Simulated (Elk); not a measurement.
Single-point calculation, with input and output: LiCrS₂ (part 2 of 2)

The same run, continued: LiCrS₂ (P-3m1, 4 atoms in the cell); DFT, TB-mBJ exchange potential with LDA correlation, all-electron APW+lo, Dirac cores, scalar-relativistic bands (Elk 11.2.3 (patched build)); R·Gmax 8, 10×10×5 k-mesh, collinear spins. The structure derives from an entry of the Crystallography Open Database. The run did not end well. It belongs to a series of runs on one base structure; here: TB-mBJ exchange potential.

Geometry of the input (Å; fractional positions):
```
3.4560  0.0000  0.0000
-1.7280  2.9930  0.0000
0.0000  0.0000  6.0200
Li 0.0000  0.0000  0.5000
Cr 0.0000  0.0000  0.0000
S  0.3333  0.6667  0.2247
S  0.6667  0.3333  0.7753
```

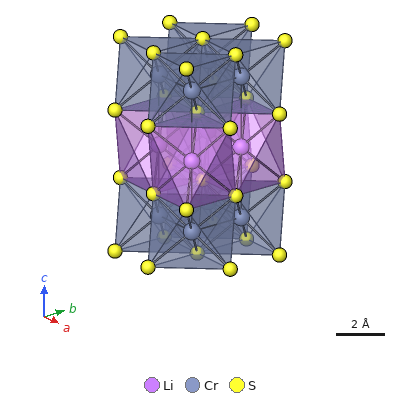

**Figure 1.** The structure (polyhedral view of the cell of the calculation, seen slightly off an axis; polyhedra are completed across the faces of the cell).

INFO.OUT, continued:
```
Density of states at Fermi energy :    117.8125011
 (states/Hartree/unit cell)

Estimated indirect band gap :   0.7008101997E-03
 from k-point 3 to k-point 45
Estimated direct band gap   :   0.3167559358E-02
 at k-point 28

Charges :
 core                        :    30.00000000
 valence                     :    29.00000000
 interstitial                :    2.654989705
 muffin-tins (core leakage)
  species : 1 (Li)
   atom 1                    :    2.007525517     (   0.000000000    )
  species : 2 (Cr)
   atom 1                    :    27.74255835     ( -0.2555453147E-06)
  species : 3 (S)
   atom 1                    :    13.29746322     (  0.7175280961E-04)
   atom 2                    :    13.29746322     (  0.7175280961E-04)
 total in muffin-tins        :    56.34501030
 total calculated charge     :    59.00004894
 total charge                :    59.00000000
 error                       :   0.4894050547E-04

Moments :
 interstitial                :   0.5579618265E-02
 muffin-tins
  species : 1 (Li)
   atom 1                    :   0.6550185081E-03
  species : 2 (Cr)
   atom 1                    :   0.2181623138
  species : 3 (S)
   atom 1                    :   0.3444378971E-01
   atom 2                    :   0.3444378971E-01
 total in muffin-tins        :   0.2877049117
 total moment                :   0.2932845300

Tran-Blaha '09 constant c :    1.411939752

┌─────────────────┐
│ Loop number : 2 │
└─────────────────┘

Energies :
 Fermi                       :    -0.45022688989486
 sum of occupied eigenvalues :     -1173.0578388760
 electron kinetic            :      1962.1316713891
 core electron kinetic       :      1765.4119184226
 Coulomb                     :     -3726.9225034220
 Coulomb potential           :     -2759.5257667228
 nuclear-nuclear             :     -265.78827530379
 electron-nuclear            :     -4168.6428508668
 Hartree                     :      707.50862274861
 Madelung                    :     -2347.1596200606
 xc potential                :     -375.62242413306
 xc effective B-field        :    -0.66765256284435E-02
 external B-field            :      0.0000000000000
 exchange                    :      0.0000000000000
 correlation                 :      0.0000000000000
 electron entropic           :    -0.39779841052253E-03
 total energy                :     -1764.7912298313
 (external B-field energy excluded from total)

Density of states at Fermi energy :    119.8571679
 (states/Hartree/unit cell)

Estimated indirect band gap :   0.4463744145E-03
 from k-point 3 to k-point 26
Estimated direct band gap   :   0.3817099165E-02
 at k-point 55

Charges :
 core                        :    30.00000000
 valence                     :    29.00000000
 interstitial                :    2.716930918
 muffin-tins (core leakage)
  species : 1 (Li)
   atom 1                    :    2.008648007     (   0.000000000    )
  species : 2 (Cr)
   atom 1                    :    27.60435755     ( -0.2555424707E-06)
  species : 3 (S)
   atom 1                    :    13.33503176     (  0.7269584603E-04)
   atom 2                    :    13.33503176     (  0.7269584603E-04)
 total in muffin-tins        :    56.28306908
 total calculated charge     :    59.00005650
 total charge                :    59.00000000
 error                       :   0.5650019162E-04

Moments :
 interstitial                :  -0.8889642523E-02
 muffin-tins
  species : 1 (Li)
   atom 1                    :   0.6596480796E-03
  species : 2 (Cr)
   atom 1                    :   0.3013488937
  species : 3 (S)
   atom 1                    :   0.2243152618E-01
   atom 2                    :   0.2243152618E-01
 total in muffin-tins        :   0.3468715941
 total moment                :   0.3379819516

Tran-Blaha '09 constant c :    1.408530222

RMS change in Kohn-Sham potential (target) :    1849.462047     (  0.1000000000E-05)
Absolute change in total energy (target)   :    32.89668329     (  0.1000000000E-02)

[... loops left out ...]

┌──────────────────┐
│ Loop number : 51 │
└──────────────────┘

Energies :
 Fermi                       :      300.36305285582
 sum of occupied eigenvalues :    -0.62704839273888E+30
 electron kinetic            :    -0.62704839274158E+30
 core electron kinetic       :    -0.62704839274158E+30
 Coulomb                     :     -832358250.73968
 Coulomb potential           :     -466219312.72396
 nuclear-nuclear             :     -265.78827530379
 electron-nuclear            :     -1198496666.9502
 Hartree                     :      366138681.99878
 Madelung                    :     -599248594.37770
 xc potential                :     0.27016233421668E+19
 xc effective B-field        :     -968.51636300152
 external B-field            :      0.0000000000000
 exchange                    :      0.0000000000000
 correlation                 :      0.0000000000000
 electron entropic           :    -0.83177661667193E-05
 total energy                :    -0.62704839274158E+30
 (external B-field energy excluded from total)

Density of states at Fermi energy :    3.000000000
 (states/Hartree/unit cell)

Estimated indirect band gap :   0.5644476998
 from k-point 22 to k-point 5
Estimated direct band gap   :    104.6580039
 at k-point 5

Charges :
 core                        :    30.00000000
 valence                     :    29.00000000
 interstitial                :    20.16674603
 muffin-tins (core leakage)
  species : 1 (Li)
   atom 1                    :    1.277247541     (   0.000000000    )
  species : 2 (Cr)
   atom 1                    :    13.00172490     ( -0.2556223642E-06)
  species : 3 (S)
   atom 1                    :    12.27714076     (  0.3952498697E-01)
   atom 2                    :    12.27714076     (  0.3952498697E-01)
 total in muffin-tins        :    38.83325397
 total calculated charge     :    29.95321279
 total charge                :    59.00000000
 error                       :    29.04678721

Moments :
 interstitial                :   0.1248349055E-01
 muffin-tins
  species : 1 (Li)
   atom 1                    :   0.3822446024E-04
  species : 2 (Cr)
   atom 1                    :   0.1305394848E-02
  species : 3 (S)
   atom 1                    :   0.1630169954E-03
   atom 2                    :   0.1630169954E-03
 total in muffin-tins        :   0.1669653299E-02
 total moment                :   0.1415314385E-01

Tran-Blaha '09 constant c :    4657.530070

RMS change in Kohn-Sham potential (target) :   0.4252669985E+19 (  0.1000000000E-05)
Absolute change in total energy (target)   :   0.6270483927E+30 (  0.1000000000E-02)

┌──────────────────┐
│ Loop number : 52 │
└──────────────────┘
```

File EVALCORE.OUT:
```
Species :    1 (Li), atom :    1

Species :    2 (Cr), atom :    1
 n =  1, l =  0, k =  1 :   -17061.89212
 n =  2, l =  0, k =  1 :   -17028.08921
 n =  2, l =  1, k =  1 :   -16859.52330
 n =  2, l =  1, k =  2 :   -14398.36289

Species :    3 (S), atom :    1
 n =  1, l =  0, k =  1 :  -0.3832414318E+29
 n =  2, l =  0, k =  1 :  -0.3011413022E+29
 n =  2, l =  1, k =  1 :  -0.1166918225E+29
 n =  2, l =  1, k =  2 :  -0.3832732127E+29

Species :    3 (S), atom :    2
 n =  1, l =  0, k =  1 :  -0.3832414318E+29
 n =  2, l =  0, k =  1 :  -0.3011413022E+29
 n =  2, l =  1, k =  1 :  -0.1166918225E+29
 n =  2, l =  1, k =  2 :  -0.3832732127E+29
```

File LINENGY.OUT:
```
Species : 1 (Li), atom : 1
 APW functions :
  l = 0, energy derivative = 0 :   0.1500000000
  l = 1, energy derivative = 0 :   0.1500000000
  l = 2, energy derivative = 0 :   0.1500000000
  l = 3, energy derivative = 0 :   0.1500000000
  l = 4, energy derivative = 0 :   0.1500000000
  l = 5, energy derivative = 0 :   0.1500000000
  l = 6, energy derivative = 0 :   0.1500000000
  l = 7, energy derivative = 0 :   0.1500000000
  l = 8, energy derivative = 0 :   0.1500000000
  l = 9, energy derivative = 0 :   0.1500000000
  l = 10, energy derivative = 0 :   0.1500000000
 local-orbital functions :
  l.o. = 1, l = 0, energy derivative = 0 :   0.1500000000
  l.o. = 1, l = 0, energy derivative = 1 :   0.1500000000
  l.o. = 2, l = 1, energy derivative = 0 :   0.1500000000
  l.o. = 2, l = 1, energy derivative = 1 :   0.1500000000
  l.o. = 3, l = 0, energy derivative = 0 :   0.1500000000
  l.o. = 3, l = 0, energy derivative = 0 :   -1.878400000
  l.o. = 4, l = 0, energy derivative = 0 :   0.1500000000
  l.o. = 4, l = 0, energy derivative = 1 :   0.1500000000
  l.o. = 4, l = 0, energy derivative = 2 :   0.1500000000
  l.o. = 5, l = 1, energy derivative = 0 :   0.1500000000
  l.o. = 5, l = 1, energy derivative = 1 :   0.1500000000
  l.o. = 5, l = 1, energy derivative = 2 :   0.1500000000

Species : 2 (Cr), atom : 1
 APW functions :
  l = 0, energy derivative = 0 :   0.1500000000
  l = 1, energy derivative = 0 :   0.1500000000
  l = 2, energy derivative = 0 :   0.1500000000
  l = 3, energy derivative = 0 :   0.1500000000
  l = 4, energy derivative = 0 :   0.1500000000
  l = 5, energy derivative = 0 :   0.1500000000
  l = 6, energy derivative = 0 :   0.1500000000
  l = 7, energy derivative = 0 :   0.1500000000
  l = 8, energy derivative = 0 :   0.1500000000
  l = 9, energy derivative = 0 :   0.1500000000
  l = 10, energy derivative = 0 :   0.1500000000
 local-orbital functions :
  l.o. = 1, l = 0, energy derivative = 0 :   0.1500000000
  l.o. = 1, l = 0, energy derivative = 1 :   0.1500000000
  l.o. = 2, l = 1, energy derivative = 0 :   0.1500000000
  l.o. = 2, l = 1, energy derivative = 1 :   0.1500000000
  l.o. = 3, l = 2, energy derivative = 0 :   0.1500000000
  l.o. = 3, l = 2, energy derivative = 1 :   0.1500000000
  l.o. = 4, l = 0, energy derivative = 0 :   0.1500000000
  l.o. = 4, l = 0, energy derivative = 0 :   -2.702000000
  l.o. = 5, l = 1, energy derivative = 0 :   0.1500000000
  l.o. = 5, l = 1, energy derivative = 0 :   -1.653000000
  l.o. = 6, l = 2, energy derivative = 0 :   0.1500000000
  l.o. = 6, l = 2, energy derivative = 0 :  -0.1134000000
  l.o. = 7, l = 2, energy derivative = 0 :   0.1500000000
  l.o. = 7, l = 2, energy derivative = 1 :   0.1500000000
  l.o. = 7, l = 2, energy derivative = 2 :   0.1500000000

Species : 3 (S), atom : 1
 APW functions :
  l = 0, energy derivative = 0 :   0.1500000000
  l = 1, energy derivative = 0 :   0.1500000000
  l = 2, energy derivative = 0 :   0.1500000000
  l = 3, energy derivative = 0 :   0.1500000000
  l = 4, energy derivative = 0 :   0.1500000000
  l = 5, energy derivative = 0 :   0.1500000000
  l = 6, energy derivative = 0 :   0.1500000000
  l = 7, energy derivative = 0 :   0.1500000000
  l = 8, energy derivative = 0 :   0.1500000000
  l = 9, energy derivative = 0 :   0.1500000000
  l = 10, energy derivative = 0 :   0.1500000000
 local-orbital functions :
  l.o. = 1, l = 0, energy derivative = 0 :   0.1500000000
  l.o. = 1, l = 0, energy derivative = 1 :   0.1500000000
  l.o. = 2, l = 1, energy derivative = 0 :   0.1500000000
  l.o. = 2, l = 1, energy derivative = 1 :   0.1500000000
  l.o. = 3, l = 0, energy derivative = 0 :   0.1500000000
  l.o. = 3, l = 0, energy derivative = 0 :  -0.6346000000

Species : 3 (S), atom : 2
 APW functions :
  l = 0, energy derivative = 0 :   0.1500000000
  l = 1, energy derivative = 0 :   0.1500000000
  l = 2, energy derivative = 0 :   0.1500000000
  l = 3, energy derivative = 0 :   0.1500000000
  l = 4, energy derivative = 0 :   0.1500000000
  l = 5, energy derivative = 0 :   0.1500000000
  l = 6, energy derivative = 0 :   0.1500000000
  l = 7, energy derivative = 0 :   0.1500000000
  l = 8, energy derivative = 0 :   0.1500000000
  l = 9, energy derivative = 0 :   0.1500000000
  l = 10, energy derivative = 0 :   0.1500000000
 local-orbital functions :
  l.o. = 1, l = 0, energy derivative = 0 :   0.1500000000
  l.o. = 1, l = 0, energy derivative = 1 :   0.1500000000
  l.o. = 2, l = 1, energy derivative = 0 :   0.1500000000
  l.o. = 2, l = 1, energy derivative = 1 :   0.1500000000
  l.o. = 3, l = 0, energy derivative = 0 :   0.1500000000
  l.o. = 3, l = 0, energy derivative = 0 :  -0.6346000000
```

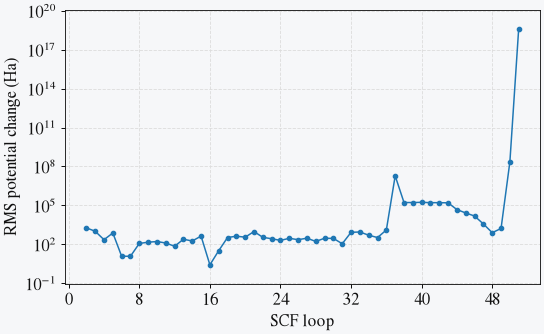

**Figure 2.** Convergence of the self-consistent field: RMS potential change against the SCF loop. The run ended after 51 loops.

What the run reported:

```tsv
quantity	value
outcome	ended with an error
space group (tolerance 0.01 Å)	P-3m1 (164)
wall time	32 min
peak memory	0.22 GiB
```

The run ended with an error: “Error(genlofr): degenerate local-orbital radial functions for species 0 atom 0 and local-orbital 2” The program warns: few empty states an atom for a second variation :    8.000000000 they are its basis, with spin, DFT+U, afieldc (12 by default), in Hartree-Fock and RDMFT; 30 and more for pressures; could not find 3 linearisation energies (in several loops); could not find 1 linearisation energies (in several loops); could not find 4 linearisation energies (in several loops).
